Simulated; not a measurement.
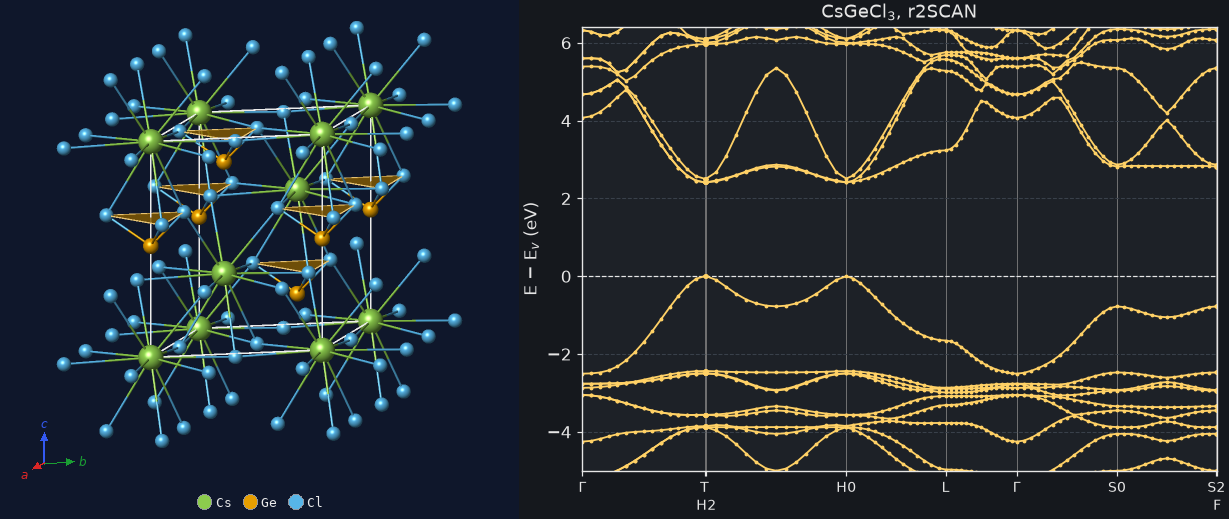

Band structure, beside the structure. Energies are counted from the top of the valence band. The path runs straight from each named point to the next.

The material is CsGeCl₃, space group R3m, 5 atoms in the cell.

Method: DFT, r2SCAN, all-electron LAPW, scalar-relativistic, no spin polarisation, 4×4×4 k mesh, Fermi-Dirac smearing of 0.03 eV.

### Metal, semiconductor or insulator, and what is the gap?

A semiconductor. The gap along this path is 2.41 eV and direct: both edges lie at T.

### How much do the top valence band and the lowest conduction band disperse along the path?

The top valence band spans 2.5 eV and the lowest conduction band 2.4 eV.

### What are the direct gaps at Γ, H2 and T?

The direct gaps are 6.58 eV at Γ, 2.41 eV at H2 and 2.41 eV at T.

The run behind this (5 atoms in its input) needed 44 s (wall time) on 2 threads (processor not recorded). Command: `dft run input.yaml --threads 2 --pin off --max-ram 6144MiB --backend cpu --events-out ev --progress --plain --runs-dir out`. The program was a development build.
